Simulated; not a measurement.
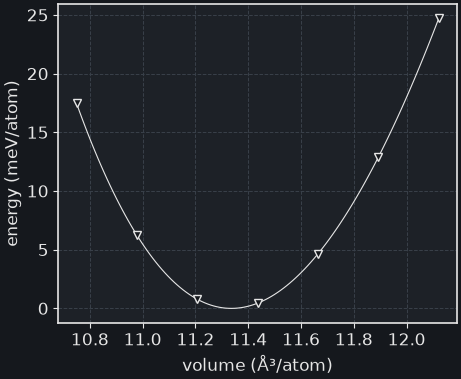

The plot gives the computed energy against volume for Cu, space group P6_3/mmc (No. 194).

Starting cell:
```cif
data_structure
_symmetry_space_group_name_H-M 'P 1'
_symmetry_Int_Tables_number 1
_cell_length_a 2.5341
_cell_length_b 2.5341
_cell_length_c 4.1126
_cell_angle_alpha 90.000
_cell_angle_beta 90.000
_cell_angle_gamma 120.000
_cell_volume 22.87
loop_
_atom_site_label
_atom_site_type_symbol
_atom_site_fract_x
_atom_site_fract_y
_atom_site_fract_z
_atom_site_occupancy
Cu1 Cu 0.66667 0.33333 0.75000 1
Cu2 Cu 0.33333 0.66667 0.25000 1
```

Method: plane-wave DFT, no spin polarisation; energies at scaled volumes of the given cell, shape and fractions fixed, counted from the fit's minimum, third-order Birch-Murnaghan fit. Level: PBEsol.

k mesh 12×12×7; occupations Fermi–Dirac; smearing width 0.05 eV; potentials built-in PAW; wave cutoff 420 eV; density cutoff 1680 eV.

This calculation gives: equilibrium volume 11.34 Å³/atom and bulk modulus 166 GPa.

Now the level changes from PBEsol to LDA. What happens?

The equilibrium volume falls from 11.34 to 10.91 Å³/atom (−3.8 %) and the bulk modulus rises from 166 to 187 GPa (+13 %).

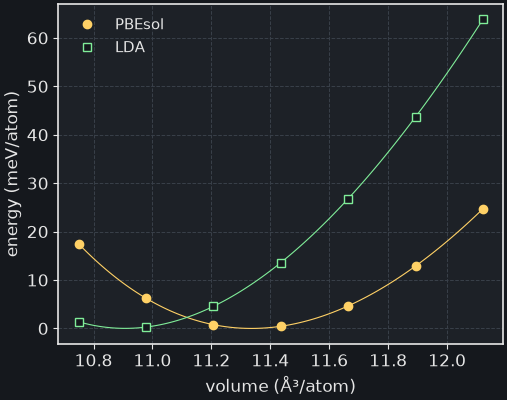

The two results together.

For both, limits of the calculation: the atomic fractions, and in a volume scan the shape, are frozen while scaling, which makes layered, chain and framework solids too stiff.

V0 and the bulk modulus come from third-order Birch–Murnaghan fits.

Wall times with 2 atoms in the input: PBEsol single point (7 runs), 2.6 to 3.4 s each; LDA single point (7 runs), 2.8 to 4 s each; PBEsol equation of state, 21 s; LDA equation of state, 24 s. They ran on 2 threads of Intel Xeon at 2.5 GHz (Skylake/Cascade Lake). This isn't a like-for-like benchmark. The hosts were shared with other jobs. The program was a development build.
